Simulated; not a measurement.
# Calculations on TiAl and related structures

## 1. Relaxation

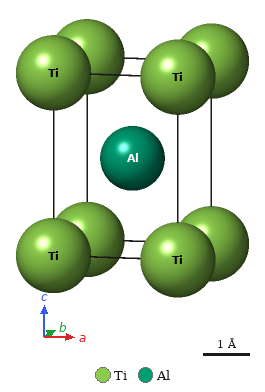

Starting structure of crystalline TiAl (set up in P4/mmm). A spheres-only model of the cell of the calculation, seen slightly off an axis.

Level of theory: DFT PBE, scalar-relativistic, plane waves, PAW.

The input:
```yaml
crystal:
  lattice:
    - [2.8373, 0.0, 0.0]
    - [0.0, 2.8373, 0.0]
    - [0.0, 0.0, 4.0591]
  atoms:
    - { symbol: Ti, position: [0.0, 0.0, 0.0] }
    - { symbol: Al, position: [0.5, 0.5, 0.5] }
basis:
  ecutwfc: 420
kpoints:
  mp_grid: { grid: [14, 14, 10] }
hamiltonian:
  xc: pbe
scf:
  occupations: { method: gaussian, width: 0.1 }
output:
  forces: true
  stress: true
  eigenvalues: true
  write_density: true
  write_potential: true
  elf: true
  volumetric_format: npy
relax:
  adjacent_minimum: "off"
  f_tol: 0.005
  max_steps: 80
  cell: { stress_tol: 0.05 }
```

Command:
```bash
dft run input.yaml --threads 1 --pin off --max-ram 2560MiB --backend cpu --events-out ev --progress --plain --runs-dir out
```

Q: What does the optimiser find from here?

A: No atom moves by more than 0.005 Å relative to the cell. The drawn cell changes as follows: a = b 2.837 → 2.822 Å (−0.5 %), c 4.059 → 4.077 Å (+0.4 %); the volume changes by −0.6 %. Among the contacts that change: Ti1–Ti1 2.837 → 2.822 Å, Al2–Al2 2.837 → 2.822 Å. The space group stays P4/mmm (No. 123). After 3 accepted moves (4 points after the start) the energy has fallen by 0.5 meV per atom. All forces vanish by symmetry, so only the cell relaxes. The pressure goes from −0.73 to 0.00 GPa. At 1 point the geometry stayed and the basis and grid were re-selected for the new cell (energy shift of less than 0.05 meV per atom at most each time).

Step by step:

| step | E − E(0), meV/atom | pressure, GPa | volume, Å³/atom | note |
| --- | --- | --- | --- | --- |
| 0 | 0.00 | -0.73 | 16.338 |  |
| 1 | -0.49 | 0.49 | 16.165 |  |
| 2 | -0.57 | 0.05 | 16.228 |  |
| 3 | -0.57 | 0.00 | 16.234 |  |
| 4 | -0.55 | 0.00 | 16.234 | same geometry, new basis |

## 2. Relaxation

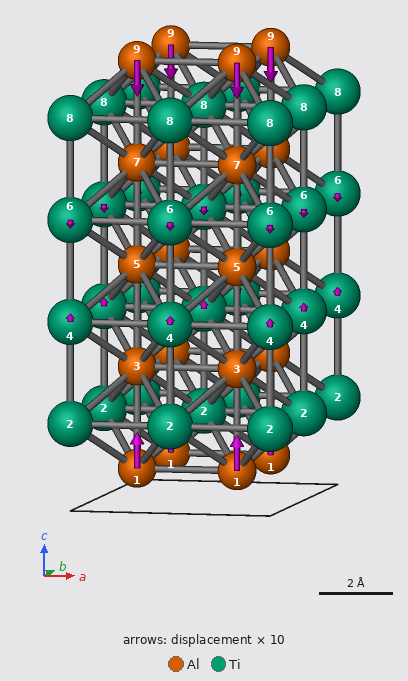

This is a relaxation of a slab of composition Ti₄Al₅ (cut from the P4/mmm phase). The starting structure is drawn; purple arrows show the displacements, magnified 10 times.

Style: ball-and-stick. Shown: the 2 × 2 repeat of the cell, outlined in the plane, without the vacuum, slightly off an axis.

Case: (1 0 0) slab, atoms relaxed. The slab is the (1 0 0) face of TiAl.

Theory: DFT PBE, scalar-relativistic, plane waves, PAW. Settings: plane-wave cutoff 420 eV; k-point mesh 12 × 9 × 1; occupations gaussian; smearing width 0.1 eV; no spin polarisation; dipole correction; atoms relaxed in a fixed cell; force threshold 0.02 eV/Å; at most 60 steps.

**What did the optimiser do to the structure, and how much energy did it gain?**

After 3 geometry steps the energy has fallen by 51.9 meV per cell of the calculation. The largest force component goes from 0.44 to 0.0081 eV/Å. The largest moves, 0.10 Å, are those of Al1 and Al9. Al9 goes along the normal (−c). By element the largest moves are Al 0.10 Å, Ti 0.02 Å. The cell doesn't change. Near-neighbour distances that change, for instance: Al1–Al3 2.822 → 2.733 Å, Al1–Ti2 2.853 → 2.801 Å, Ti4–Ti6 2.822 → 2.774 Å, Ti2–Ti4 2.822 → 2.851 Å.

## 3. A change

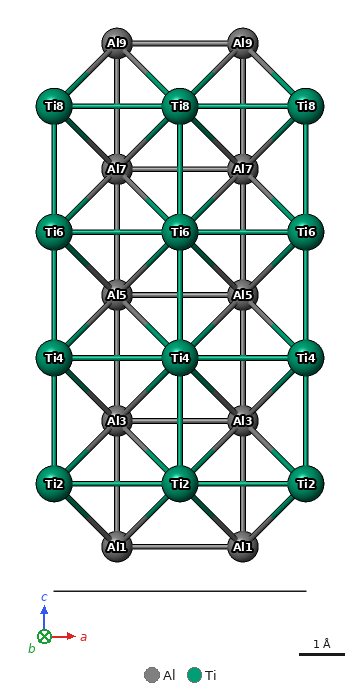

The starting point is a (1 0 0) slab of TiAl as cut from the relaxed bulk. The picture is a ball-and-stick view of the 2 × 1 repeat of the cell, outlined in the plane, without the vacuum, seen along the b axis.

These are results of DFT PBE, scalar-relativistic, plane waves, PAW, not measurements. Settings: plane-wave cutoff 420 eV; occupations gaussian; smearing width 0.1 eV; no spin polarisation. The k-mesh is chosen for each cell (12×9×12, 12×9×1).

Change: The atoms of the slab are relaxed at the bulk's in-plane cell.

Question: Predict the response.

Answer: The slab isn't stoichiometric; relaxing it gains 0.036 J/m². The top spacing, between the Al and Ti planes, goes from 1.41 to 1.30 Å (−7.6 %), the bottom one (Al to Ti) from 1.41 to 1.30 Å (−7.6 %). The work function of the top face goes from 4.04 to 4.11 eV. The cell doesn't change. The largest moves relative to the structure's centre, 0.10 Å, are those of Al1 and Al9. Al9 goes along the normal (−c). Largest moves by element: Al 0.10 Å, Ti 0.02 Å. Among the bonded contacts that change: Al–Al 2.822 → 2.733 to 2.822 Å, Al–Ti 2.853 → 2.801 to 2.861 Å, Ti–Ti 2.822 → 2.774 to 2.851 Å.

The changed structure in the same view:

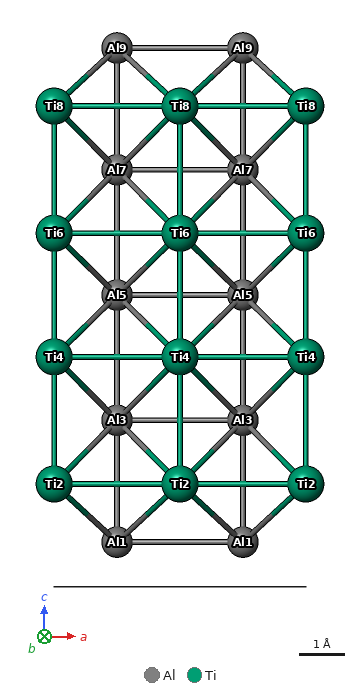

Wall time of the runs, where recorded: PBE cell relaxation (2 atoms), 11 s; PBE single point (2 runs, 2 to 9 atoms), 8.5 to 71 s each; PBE relaxation (9 atoms), 3.3 min. They ran on one thread of various AMD EPYC, Arm Neoverse and Intel Xeon processors. The times give a sense of scale, and aren't a controlled comparison. The hosts were shared, and the program was a development build.
